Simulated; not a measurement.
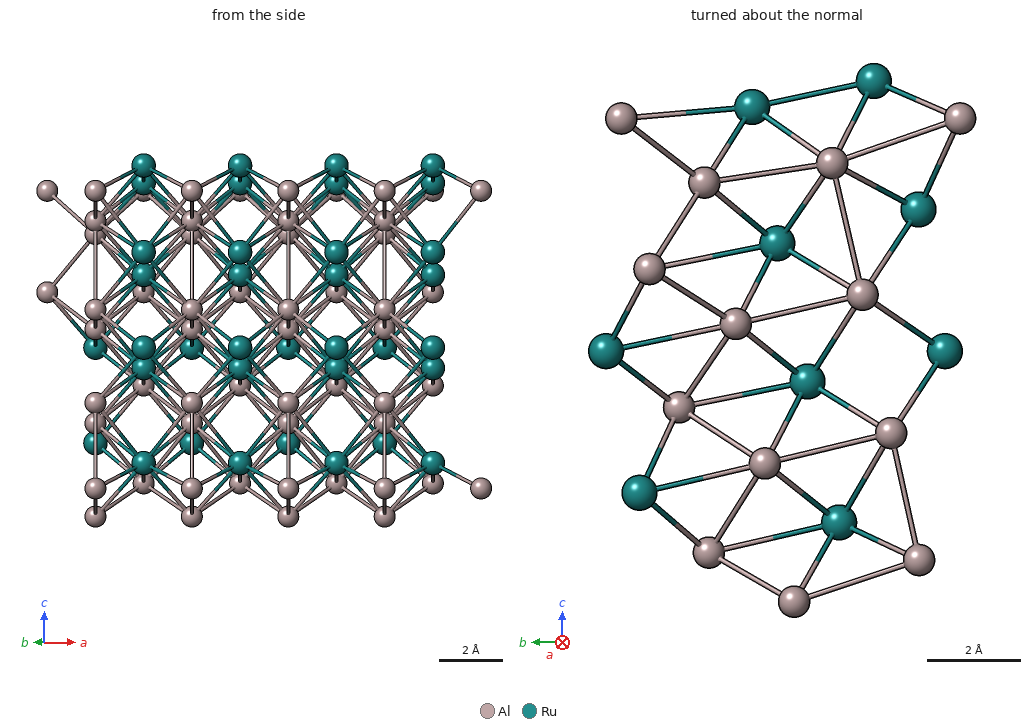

A ball-and-stick picture of a periodic slab, seen from the side and turned about the normal. The surface normal points up in side views; the vacuum is left out. 4×1 cells are drawn in the plane, with atoms at the edges repeated.

The cell holds 12 Al, 8 Ru. The slab was cut from bulk Al3Ru2 (I4/mmm).

Q: Which atoms form the outer planes?

A: The top face ends in Ru, the bottom face in Al. The faces differ, so the slab can carry a dipole.

Q: What is its extent along the surface normal?

A: About 11 Å from the lowest to the highest atom.

Q: What facet is shown?

A: (1 0 1).

Results below were computed with DFT PBE, scalar-relativistic, plane waves, PAW; the settings were a basis cut at 420 eV, 11×5×1 k-points, Gaussian smearing of 0.1 eV, no spin polarisation.

Q: How much energy takes an electron from the Fermi level to the vacuum on each side?

A: 4.26 eV at the top and 3.67 eV at the bottom.

Source of the structure: a structure based on an entry of the Materials Project, from which, or from its relaxed cell, a slab was cut. The atoms were relaxed in a fixed cell with DFT PBE, scalar-relativistic, plane waves, PAW.

Cost: the PBE relaxation behind this (20 atoms in its input) took 5.4 min (wall time) on 2 threads of Intel Xeon 6975P-C (Granite Rapids), with a peak memory of 1.8 GiB. Command: `dft run input.yaml --threads 2 --pin off --max-ram 5120MiB --backend cpu --events-out ev --progress --plain --runs-dir out`. The host was shared, and the program was a development build.
